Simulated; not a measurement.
Here is a crystal structure:

```
Zr F
1.0
     4.14640    0.00000    0.00000
     0.00000    4.31564    0.00000
     0.00000    0.00000   19.58560
Zr F
1 4
Direct
  0.00000 0.00000 0.50000
  0.00000 0.00000 0.59934
  0.50000 0.00000 0.50000
  0.00000 0.50000 0.50000
  0.00000 0.00000 0.40066
```

> What would you see if this were drawn?

The stoichiometry is ZrF4. Counting shared atoms by their share gives 1 Zr, 4 F, or 5 atoms. The neighbours of Zr are six F in a distorted octahedral arrangement at 1.95 to 2.16 Å. F takes three kinds of site: 2q with one Zr at 1.95 Å; 1d with two Zr in a linear arrangement at 2.07 Å; 1g with two Zr in a linear arrangement at 2.16 Å. The contacts within bonding distance build ZrF4 layers parallel to (001).

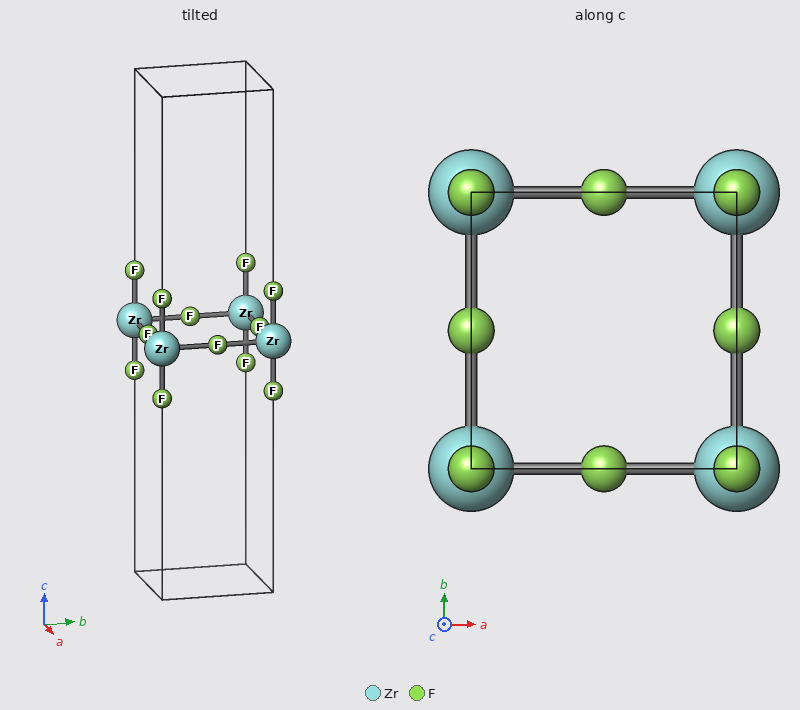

The figure gives a ball-and-stick picture of the atoms, viewed slightly off an axis and along the c axis. The parallelepiped is the simulation cell.

The initial geometry was a structure listed in the Materials Project. The cell was then strained or its atoms displaced on purpose. A calculation with the program used it as input.

At this level of theory the cell isn't at rest (forces up to 1.3 eV/Å), so its distances can differ from those at equilibrium, the more so the softer the solid.

The LDA single point behind this (5 atoms in its input) needed 22 s of wall time on one thread (processor not recorded). Launch command: `dft run input.yaml --threads 1 --pin off --max-ram 1228MiB --backend cpu --events-out ev --progress --plain --runs-dir out`. The program was a development build.
